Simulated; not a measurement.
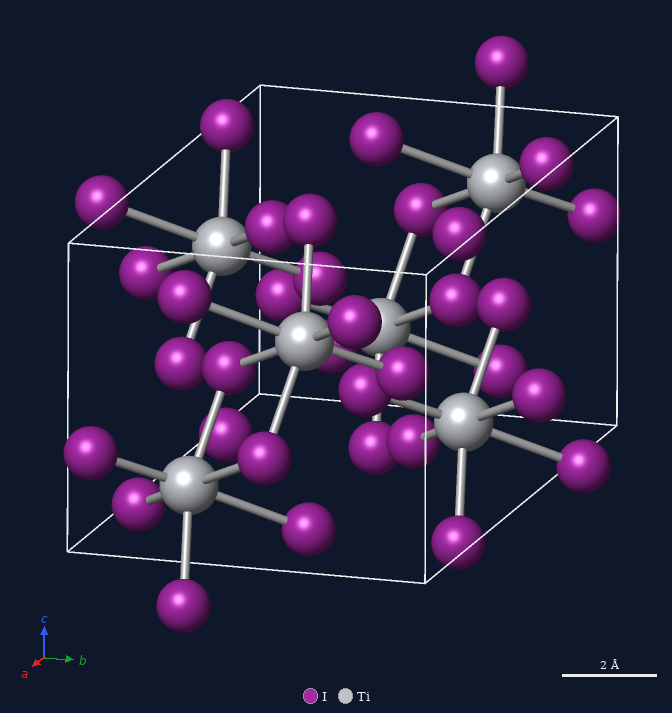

Structure drawing (ball-and-stick), viewed slightly off an axis. Atoms at the boundary of the conventional unit cell (the box) are drawn once for each face, edge or corner they touch. Some atoms of the next cells are drawn as well. Cell: a = 13.21 Å, b = 8.07 Å, c = 6.85 Å, α = 90.00°, β = 90.65°, γ = 90.00°.

About the cell: it is a structure as deposited in the Crystallography Open Database, scaled to 99.7 % of the listed volume, and it is unrelaxed. It was the input of a calculation with the program.

Describe the crystal.

The compound is TiI4. Space group C2/c (No. 15), lattice base-centred monoclinic. Atoms per cell: 20 (4 Ti, 16 I). About every Ti there are six I in a distorted octahedral arrangement at about 2.6 to 2.9 Å. I takes two kinds of site: 8f with one Ti at about 2.6 Å; 8f with two Ti in a bent arrangement at about 2.8 to 2.9 Å. The bonds build TiI4 chains along [001].

Results below were computed with an electronic-structure code, DFT, PAW plane waves, PBE; the settings were cutoff 420 eV, k-points about 0.23 Å⁻¹ apart, Fermi-Dirac smearing of 0.015 eV, no spin polarisation.

Does it come out as a metal, or with a gap?

A semiconductor at this level, with a gap of 0.91 eV on the k-mesh.

Predict the Bader charges.

Ti +1.57 e; I -0.44 to -0.34 e.

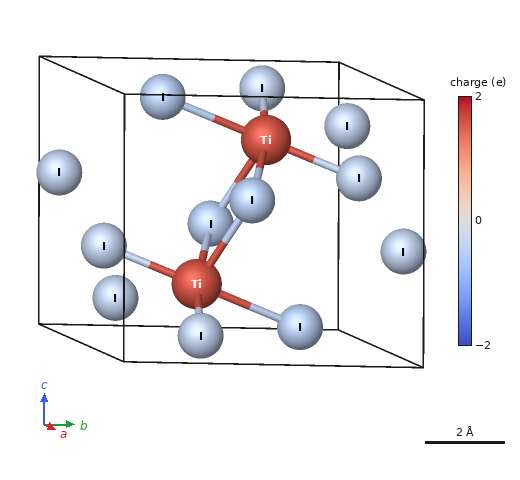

The atoms coloured by those charges. The run's cell of 10 atoms is drawn, so axes and origin can differ from the first picture.

Can this geometry be taken as optimised?

No. The largest force is 0.25 eV/Å. The pressure is 1.9 GPa, so the cell would expand.

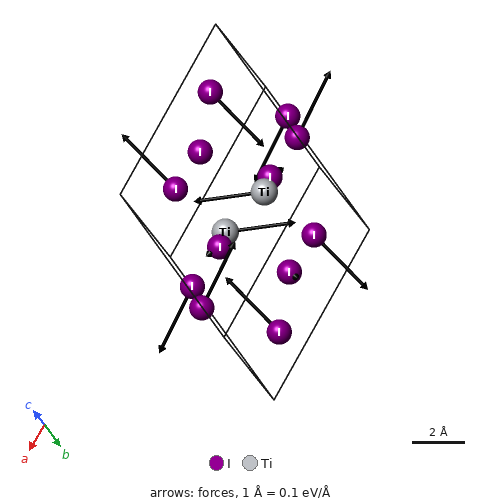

The forces as arrows. The run's cell of 10 atoms is drawn, so axes and origin can differ from the first picture.

The run behind this (10 atoms in its input) took 3.1 min of wall time on one thread (processor not recorded). The program was a development build.
